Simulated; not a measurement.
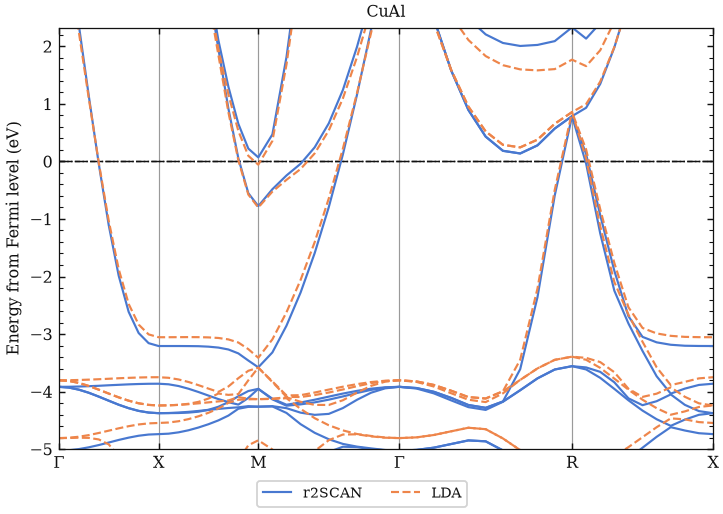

Band structures of CsCl-type CuAl, space group Pm-3m (No. 221), 2 atoms in the cell (cubic a = 2.998 Å), by two methods on the same cell. Each is counted from its own Fermi level.

**What changes from one method to the other?**

Both give a metal. Levels within 1 eV of the Fermi level in either run differ by 0.09 eV on average and by 0.15 eV at most (between M and Γ). Filled levels 1 to 5 eV under it lie 0.16 eV higher on average in LDA than in r2SCAN.

Settings. r2SCAN: all-electron LAPW, no spin polarisation, no spin-orbit coupling, 9×9×9 k mesh, Fermi-Dirac smearing of 0.05 eV. LDA: all-electron LAPW, no spin polarisation, no spin-orbit coupling, 9×9×9 k mesh, Fermi-Dirac smearing of 0.05 eV.

The cell is at −5 GPa in r2SCAN and −8 GPa in LDA. The cell comes from a database of computed structures, and whether it is the stable form of this composition wasn't checked.

Wall time of the runs with 2 atoms in the input: LDA band structure, 8.4 s on one thread of Intel Xeon at 2.7 GHz; r2SCAN band structure, 18 s on one thread of Arm Neoverse N1. The times give a sense of scale, and aren't a controlled comparison. The hosts were shared, so the times are rough. The program was a development build.
